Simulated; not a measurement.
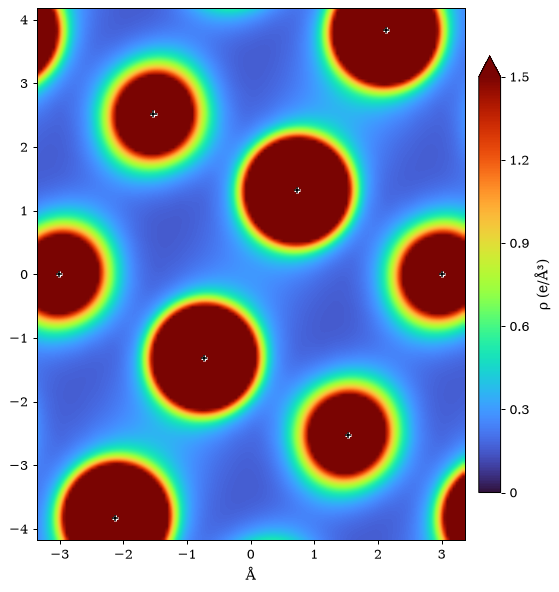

The valence electron density on a plane through atoms (crosses mark nuclei in the plane).

Level of theory: DFT PBE, scalar-relativistic, plane waves, PAW.

Candidates:
A. Ta8WN9 (cell with a defect), a = 6.02 Å, b = 6.02 Å, c = 6.02 Å, α = 98.43°, β = 98.43°, γ = 98.43°. Computed without spin polarisation.
B. SiO2, a = 5.03 Å, b = 5.03 Å, c = 7.38 Å, α = 90.00°, β = 90.00°, γ = 90.00°. Space group I-42d.
C. AlAs, a = 4.04 Å, b = 4.04 Å, c = 6.64 Å, α = 90.00°, β = 90.00°, γ = 120.00°. Space group P6₃mc; a structure from a database of computed crystals, not necessarily the ambient phase.

Q: Which system is this?

A: Candidate A: Ta8WN9 on the (011̄) plane of the calculation cell, which holds W, Ta and N. Ta–W (2.87 Å): ρ is about 0.36 e/Å³ halfway.

Run times: 3 timed runs behind this (inputs of 4 to 18 atoms) needed 24 s to 3.2 min of wall time each, on 1 to 4 threads of various AMD EPYC and Arm Neoverse processors. The hosts were shared, so the times are rough. The program was a development build.
